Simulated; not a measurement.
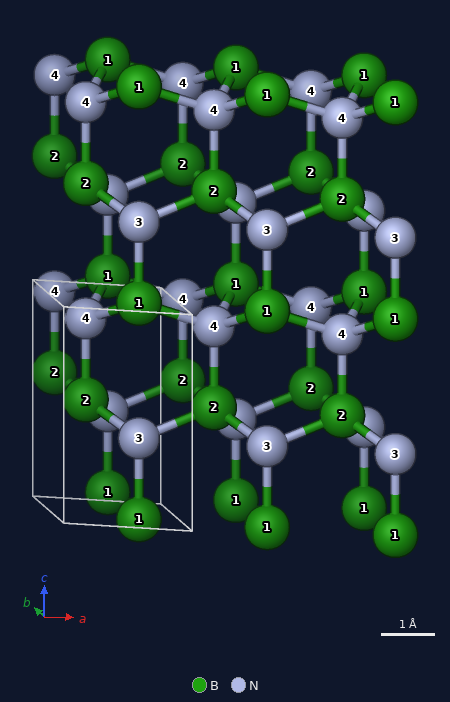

Fig. 1: The structure (ball-and-stick view of the cell of the calculation, repeated 3 × 2 × 2, seen slightly off an axis; atoms are numbered from 1 in the order of the input). Near neighbours in the crystal (not all of them lie inside the picture): B has 4 N at 1.56 to 1.58 Å; N has 4 B at 1.56 to 1.58 Å.

Run report: BN, GW calculation

The run: GW calculation of BN (4 atoms in the cell). Method and program: G0W0 on r2SCAN, plane waves, PAW, no spin polarisation.

The structure derives from an entry of the Crystallography Open Database. The geometry comes from this level: r2SCAN. It belongs to a series of runs on one base structure; here: starting point. Figures and captions count atoms from 1; the log counts them from 0 in places.

**Output**
```
Engine: dft, aarch64-unknown-linux-gnu
Pseudopotentials: kind: paw
Pseudopotential: B, paw, valence charge 3, recommended cutoff 500 eV (meta_gga), B.paw
Pseudopotential: N, paw, valence charge 5, recommended cutoff 500 eV (meta_gga), N.paw
Functional definition: r2SCAN
  parameter k0 = 0.174
  parameter k1 = 0.065
  parameter a1 = 4.9479
  exchange = r2scan_x(k0 = k0, k1 = k1, a1 = a1)
  correlation = r2scan_c
Crystal: 4 atoms, lattice volume = 23.583 Å³
Basis set: ecut = 500 eV, 591 PW (Γ), exchange–correlation on 80×80×128 points (64 copies of the dense FFT grid, shifted against one another)
Bands: 12, of which v1, the nominal top of the filled ones, is band 8 counted from 1 (7 counted from 0)
Symmetry: 12 space group operations
Space group: P63mc (ITA 186), of the structure as read, at distance tolerance 2.9e-5 Å
k-points: 21 of 144 (time reversal used)
Non-local potential: B, projectors of the file, l = 0: 2, l = 1: 2, l = 2: 1
Non-local potential: N, projectors of the file, l = 0: 2, l = 1: 2, l = 2: 1
PAW form: soft (Blöchl's): semilocal exchange-correlation on the pseudo side does not see the compensation charge
PAW frozen core: B, regenerated for the run's functional (the file was generated under x = pbe(κ = 0.804, μ = 0.2195149727645171), c = pbe(β = 0.06672455060314922))
PAW frozen core: N, regenerated for the run's functional (the file was generated under x = pbe(κ = 0.804, μ = 0.2195149727645171), c = pbe(β = 0.06672455060314922))
PAW one-centre angular grid: B, 302 points (default); XC on 160 Gauss nodes
PAW one-centre angular grid: N, 302 points (default); XC on 160 Gauss nodes
Initial density: superposition of atomic densities (neutral atoms: chi_scale 0, normalization atom), corrected by the library's trained network
Initial wavefunctions: pseudopotential atomic-orbital guess
Functional: x = r2scan, c = r2scan; τ floored in thin density (d = 2e-4 eV/Å³)
SCF iter   1: F=—  HF=-1087.742876 eV  |F-HF|=—  |Δ(HF+E_count)|=         —  Δρ=1.04e-2  dr2=1.66e-2  dr2_τ=6.49e-1  ethr=1.77e-3  ⟨swp⟩=5.7  Hψ=1392  notcnv=0  defer=36
preconditioner: auto → none  [insulator: Δε(μ)=5.734 eV  Ē_g=18.827 eV  n_scr=2 (ndim 8)  ℏωp=30.6 eV  f_vac=0.000  ε∞_Penn≈3.6]
SCF iter   2: F=—  HF=-1087.931564 eV  |F-HF|=—  |Δ(HF+E_count)|=   1.89e-1  Δρ=6.40e-3  dr2=3.89e-3  dr2_τ=2.45e-4  ethr=1.04e-4  ⟨swp⟩=2.7  Hψ=660  notcnv=0  defer=40
SCF iter   3: F=—  HF=-1087.931975 eV  |F-HF|=—  |Δ(HF+E_count)|=   4.11e-4  Δρ=4.54e-4  dr2=2.15e-5  dr2_τ=3.58e-5  ethr=2.43e-5  ⟨swp⟩=2.8  Hψ=451  notcnv=0  defer=40
SCF iter   4: F=—  HF=-1087.931994 eV  |F-HF|=—  |Δ(HF+E_count)|=   1.85e-5  Δρ=1.04e-4  dr2=8.94e-7  dr2_τ=8.83e-8  ethr=1.35e-7  ⟨swp⟩=2.8  Hψ=419  notcnv=0  defer=22
iter 5 did not close the SCF: its close was put off for the readings that it lacked (scf_convergence_deferred on its scf_iter line)
SCF iter   5: F=-1087.931995 eV  HF=-1087.931995 eV  |F-HF|=2.39e-9  |Δ(HF+E_count)|=   7.25e-7  Δρ=1.44e-5  dr2=1.42e-8  dr2_τ=1.70e-9  ethr=5.59e-9  ⟨swp⟩=2.0  Hψ=420  notcnv=0  defer=25
SCF iter   6: F=-1087.931995 eV  HF=-1087.931995 eV  |F-HF|=1.52e-9  |Δ(HF+E_count)|=   5.38e-9  Δρ=4.32e-6  dr2=3.58e-9  dr2_τ=2.59e-10  ethr=8.87e-11  ⟨swp⟩=3.4  Hψ=1117  notcnv=0
SCF 1 converged in 6 iterations: F = -1087.931995 eV  dr2 = 3.58e-9
  greatest PAW one-centre occupation: 0.797 electrons in one spin orbital (limit 2), on the N atom at site 3 (counted from 0), in its partial waves of l = 0
```

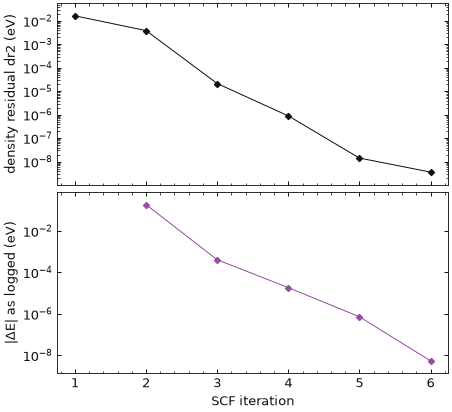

Fig. 2: Convergence of the self-consistent field: density residual dr2 and size of the energy change against the SCF iteration. The residual falls at every step.

```
NSCF: frozen V_eff on 21 k-points
G₀W₀ screening: q 1/21
G₀W₀ screening: q 2/21 (q-point 17)
G₀W₀ screening: q 3/21 (q-point 5)
G₀W₀ screening: q 4/21 (q-point 8)
G₀W₀ screening: q 5/21 (q-point 14)
G₀W₀ screening: q 6/21 (q-point 16)
G₀W₀ screening: q 7/21 (q-point 18)
G₀W₀ screening: q 8/21 (q-point 4)
G₀W₀ screening: q 9/21 (q-point 6)
G₀W₀ screening: q 10/21 (q-point 7)
G₀W₀ screening: q 11/21 (q-point 9)
G₀W₀ screening: q 12/21 (q-point 11)
G₀W₀ screening: q 13/21
G₀W₀ screening: q 14/21 (q-point 15)
G₀W₀ screening: q 15/21 (q-point 20)
G₀W₀ screening: q 16/21 (q-point 10)
G₀W₀ screening: q 17/21 (q-point 12)
G₀W₀ screening: q 18/21 (q-point 2)
G₀W₀ screening: q 19/21
G₀W₀ screening: q 20/21 (q-point 21)
G₀W₀ screening: q 21/21 (q-point 3)
G₀W₀ self-energy: k 1/15
G₀W₀ self-energy: k 2/15
G₀W₀ self-energy: k 3/15
G₀W₀ self-energy: k 4/15
G₀W₀ self-energy: k 5/15
G₀W₀ self-energy: k 6/15
G₀W₀ self-energy: k 7/15
G₀W₀ self-energy: k 8/15
G₀W₀ self-energy: k 9/15
G₀W₀ self-energy: k 10/15
G₀W₀ self-energy: k 11/15
G₀W₀ self-energy: k 12/15
G₀W₀ self-energy: k 13/15
G₀W₀ self-energy: k 14/15
G₀W₀ self-energy: k 15/15
SCF converged after 6 iterations
Free energy (F): -1087.931995 eV
Harris-Foulkes:  -1087.931995 eV  (|F-HF|=1.52e-9)
Internal energy: -1087.931995 eV  (E = F + TS)
E sigma→0 (E₀):  -1087.931995 eV
Fermi energy:    11.199773 eV
--- Per-component energies (eV) ---
  E_band       = 44.248869
  E_kinetic    = 372.228587
  E_local      = -352.016914  (includes V_loc(G=0)·N_el)
  E_nonlocal   = 111.770222
  E_hartree    = 100.104277
  E_xc         = -184.707768
  E_vxc        = -255.647160  (∫ρ·V_xc dr)
  E_paw        = -418.945485  (= ΣΔE_a)
  E_vpaw       = -46.295398  (= ΣTr[D̂ρ^β])
  E_aug_tail   = 0.000040  (compensation charges beyond the density's cutoff)
  E_vtau       = 14.000000  (kinetic-family band-sum trace: ∫τ·v_τ [+ j·A + Jᵃ·Aᵃ] dr)
  E_ewald      = -716.268940
  E_core_change = -0.096013  (= ΣΔE_core)
  E_smearing   = -0.000000  (= −TS)
  E_closure    = 0.000000  (closes the sum)
  Σ components = -1087.931995   (vs F -1087.931995, Δ=0.00e0)
--- Band table (eV; the first three rows and the last of 21) ---
  k-point 0: bands = ["-10.2895", "-6.0520", "-0.1243", "8.9928", "8.9928", "10.9294", "11.1998", "11.1998", "20.3146", "20.3146", "20.5353", "21.4045"]
  k-point 1: bands = ["-9.9031", "-7.1461", "1.6591", "8.9925", "9.2643", "9.2643", "10.8100", "10.8100", "20.7640", "20.7640", "21.2222", "21.4177"]
  k-point 2: bands = ["-8.7838", "-8.7838", "5.2375", "5.2375", "9.9804", "9.9804", "9.9804", "9.9804", "21.4491", "21.4491", "21.9243", "21.9243"]
  k-point 20: bands = ["-4.7229", "-4.7229", "1.9707", "1.9707", "3.2197", "3.2197", "8.0487", "8.0487", "21.2427", "21.2427", "22.1663", "22.1663"]
--- G₀W₀: contour deformation, 6 samples at zero and on the imaginary axis and 2 off it, 144 q-points, 88 empty bands' worth ---
  eigenvalues of the whole cell's RPA ε∞ on this k-mesh (on a slab, of 1 + 4πα/V) = 4.1458, 4.1458, 4.2131; static W/v taken at q = 0 is 0.240142
  bands read: the sum over 96 bands ends inside a degenerate multiplet in 1 slot, whose members it reads at an even weight; the widest, k=0: bands 96 to 97 (counted from 1) at 1/2 each
  gw.qp_kpoints: band_edges: 15 of 21 stored k-points solved, in 1 pass; an edge of the gap read off the rows below is read off those points alone
    valence top: of the k-points left out ik 4 came nearest to being solved in a further pass, in band 8 (counted from 1, as in the quasiparticle table): it holds the edge there only if its correction is more favourable than any solved in that band by at least 1.087 eV; those differ by 0.427 eV
    conduction bottom: of the k-points left out ik 19 came nearest to being solved in a further pass, in band 9 (counted from 1, as in the quasiparticle table): it holds the edge there only if its correction is more favourable than any solved in that band by at least 1.625 eV; those differ by 0.443 eV
    ik  band        ε_KS         Σx   Σc(E_QP)       V_xc       Z   E_QP_lin       E_QP  E_QP is
     0     7     11.1998   -23.0927     2.8052   -19.6603  0.8352    10.5711    10.5726  root
     0     8     11.1998   -23.0927     2.8052   -19.6603  0.8352    10.5711    10.5726  root
     0     9     20.3146    -7.6182    -5.1921   -13.7219  0.8481    21.2297    21.2262  root
     0    10     20.3146    -7.6182    -5.1921   -13.7219  0.8481    21.2297    21.2262  root
     1     7     10.8100   -22.9514     2.8646   -19.4216  0.8346    10.1431    10.1447  root
     1     8     10.8100   -22.9514     2.8646   -19.4216  0.8346    10.1431    10.1447  root
     1     9     20.7640    -7.6895    -5.2510   -13.8747  0.8468    21.7021    21.6982  root
     1    10     20.7640    -7.6895    -5.2510   -13.8747  0.8468    21.7021    21.6982  root
     3     7     10.3127   -22.5734     2.8228   -19.0536  0.8345     9.6138     9.6157  root
     3     8     10.5902   -22.9087     2.9028   -19.3199  0.8342     9.9024     9.9042  root
     3     9     19.6052    -7.9719    -5.0205   -13.7513  0.8505    20.3665    20.3641  root
     3    10     21.1952    -8.1908    -5.3766   -14.5570  0.8423    22.1894    22.1849  root
     5     7      9.1322   -22.5000     3.1423   -18.5527  0.8311     8.3245     8.3273  root
     5     8      9.1322   -22.5000     3.1423   -18.5527  0.8311     8.3245     8.3273  root
     5     9     20.6389    -8.1820    -5.1429   -14.1460  0.8477    21.4629    21.4600  root
     5    10     20.6389    -8.1820    -5.1429   -14.1460  0.8477    21.4629    21.4600  root
     6     7      8.4880   -21.9705     3.1106   -18.0050  0.8306     7.6299     7.6332  root
     6     8      9.4860   -22.7278     3.1158   -18.8345  0.8316     8.7059     8.7084  root
     6     9     18.7928    -8.1042    -4.8136   -13.5608  0.8546    19.4373    19.4358  root
     6    10     20.7745    -8.0604    -5.1352   -14.0129  0.8463    21.5947    21.5918  root
     7     7      8.5909   -22.3852     3.1982   -18.3525  0.8298     7.7532     7.7563  root
     7     8      8.9313   -22.5556     3.2037   -18.5322  0.8303     8.1086     8.1116  root
     7     9     18.5758    -8.2864    -4.7800   -13.7308  0.8544    19.2419    19.2402  root
     7    10     19.9725    -7.8651    -5.0361   -13.6219  0.8510    20.6953    20.6931  root
     8     7      7.8213   -22.3786     3.4166   -18.0646  0.8270     6.9200     6.9239  root
     8     8      7.8213   -22.3786     3.4166   -18.0646  0.8270     6.9200     6.9239  root
     8     9     19.0678    -8.2302    -4.8570   -13.7763  0.8531    19.7587    19.7569  root
     8    10     19.0678    -8.2302    -4.8570   -13.7763  0.8531    19.7587    19.7569  root
     9     7      6.6756   -21.2593     3.3759   -16.8881  0.8258     5.6752     5.6804  root
     9     8      9.0037   -22.7028     3.2192   -18.6704  0.8303     8.1876     8.1904  root
     9     9     18.5144    -7.8410    -4.7873   -13.2099  0.8571    19.0972    19.0960  root
     9    10     19.8235    -8.6744    -4.8116   -14.2552  0.8490    20.5952    20.5928  root
    10     7      7.5897   -21.9678     3.3363   -17.7144  0.8274     6.6685     6.6726  root
    10     8      8.4278   -22.5388     3.3134   -18.3704  0.8288     7.5694     7.5727  root
    10     9     18.6289    -8.6274    -4.6972   -14.0187  0.8535    19.3248    19.3230  root
    10    10     18.6738    -7.7958    -4.8260   -13.2185  0.8562    19.2720    19.2706  root
    11     7      7.4768   -22.5743     3.4884   -18.1802  0.8254     6.5671     6.5711  root
    11     8      7.4768   -22.5743     3.4884   -18.1802  0.8254     6.5671     6.5711  root
    11     9     18.4130    -8.1064    -4.7745   -13.5185  0.8552    19.0522    19.0506  root
    11    10     18.4130    -8.1064    -4.7745   -13.5185  0.8552    19.0522    19.0506  root
    12     7      8.9332   -22.4601     3.1712   -18.4680  0.8306     8.1093     8.1123  root
    12     8      9.1787   -22.2917     3.0270   -18.4699  0.8319     8.3813     8.3839  root
    12     9     20.2766    -7.6099    -5.0874   -13.5010  0.8491    21.0830    21.0802  root
    12    10     20.9021    -8.0615    -5.2055   -14.0297  0.8455    21.6674    21.6648  root
    15     7      7.1358   -21.7898     3.3917   -17.4457  0.8260     6.1789     6.1835  root
    15     8      7.6138   -22.5065     3.4739   -18.1119  0.8260     6.6890     6.6932  root
    15     9     18.4685    -7.3374    -4.6597   -12.6131  0.8575    19.0859    19.0845  root
    15    10     21.3801    -7.9999    -5.2577   -13.9885  0.8456    22.1134    22.1110  root
    17     7      7.7810   -22.4389     3.3992   -18.1462  0.8268     6.8836     6.8875  root
    17     8      7.7810   -22.4389     3.3992   -18.1462  0.8268     6.8836     6.8875  root
    17     9     20.0064    -8.4643    -4.9747   -14.1757  0.8496    20.7453    20.7431  root
    17    10     20.0064    -8.4643    -4.9747   -14.1757  0.8496    20.7453    20.7431  root
    18     7      5.5736   -22.1589     3.8490   -17.2559  0.8177     4.5128     4.5196  root
    18     8      5.5736   -22.1589     3.8490   -17.2559  0.8177     4.5128     4.5196  root
    18     9     16.9507    -6.7796    -4.4560   -11.7265  0.8634    17.4424    17.4416  root
    18    10     25.6590    -8.9786    -6.4267   -16.5361  0.8127    26.7993    26.7897  root
    20     7      8.0487   -22.5457     3.3660   -18.3096  0.8275     7.1751     7.1787  root
    20     8      8.0487   -22.5457     3.3660   -18.3096  0.8275     7.1751     7.1787  root
    20     9     21.2427    -8.5702    -5.2516   -14.6301  0.8460    22.0539    22.0510  root
    20    10     21.2427    -8.5702    -5.2516   -14.6301  0.8460    22.0539    22.0510  root
```

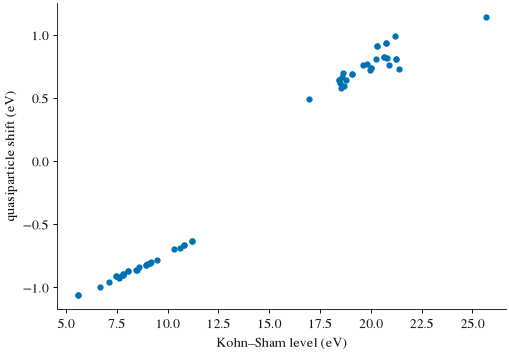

Fig. 3: Quasiparticle corrections (linearised) against the Kohn–Sham levels, for the bands and k-points computed. On this mesh the gap goes from 5.75 to 6.87 eV.

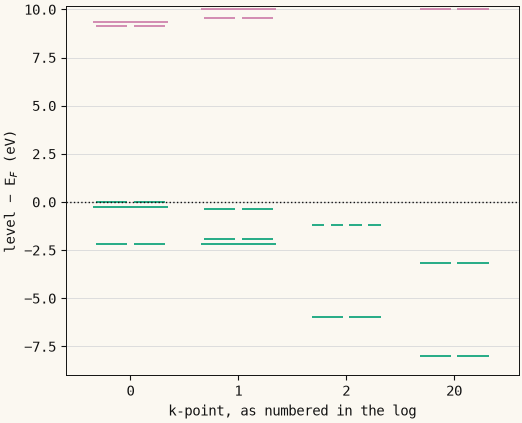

Fig. 4: Kohn–Sham levels near the Fermi level (dotted) at the few k-points that the log prints; levels within 0.02 eV of each other stand side by side. Among these points the highest filled and lowest empty levels are 9.11 eV apart; the gap on the full mesh, 5.75 eV, has an edge at a point that isn't printed.

This output came from the following input.

**Input**
```yaml
crystal:
  lattice:
    - [2.5439493114, 0.0, 0.0]
    - [-1.2719746557, 2.2031247296, 0.0]
    - [0.0, 0.0, 4.207816782]
  atoms:
    - { symbol: B, position: [0.6666666667, 0.3333333333, 0.0002035746] }
    - { symbol: B, position: [0.3333333333, 0.6666666667, 0.5002035746] }
    - { symbol: "N", position: [0.6666666667, 0.3333333333, 0.3747964254] }
    - { symbol: "N", position: [0.3333333333, 0.6666666667, 0.8747964254] }
kpoints:
  mp_grid: { grid: [6, 6, 4] }
hamiltonian:
  xc: r2scan
scf:
  occupations: { method: fixed }
gw:
  n_empty_bands: 88
  ecut_chi: 140
  qp_bands: [v2, c2]
  qp_kpoints: band_edges
  screening: { model: contour_deformation }
```

Launch command:
```bash
dft run input.yaml --threads 2 --pin off --max-ram 3686MiB --backend cpu --events-out ev --progress --plain --runs-dir out
```

**Summary**

```json
{"quantity": "outcome", "value": "converged"}
{"quantity": "space group (tolerance 0.01 Å)", "value": "P6₃mc (186)"}
{"quantity": "electrons treated", "value": "16"}
{"quantity": "free energy", "value": "−1087.9320 eV"}
{"quantity": "Fermi energy", "value": "11.200 eV"}
{"quantity": "gap on the k-point mesh", "value": "5.75 eV"}
{"quantity": "quasiparticle gap on the mesh", "value": "6.87 eV"}
{"quantity": "hardware", "value": "2 threads of Arm Neoverse N1, 98 GiB of memory available, shared host"}
{"quantity": "wall time", "value": "53 s (CPU time 1.7 min)"}
{"quantity": "peak memory", "value": "0.35 GiB"}
```

**Notes**

The GW levels are not extrapolated in basis or mesh.
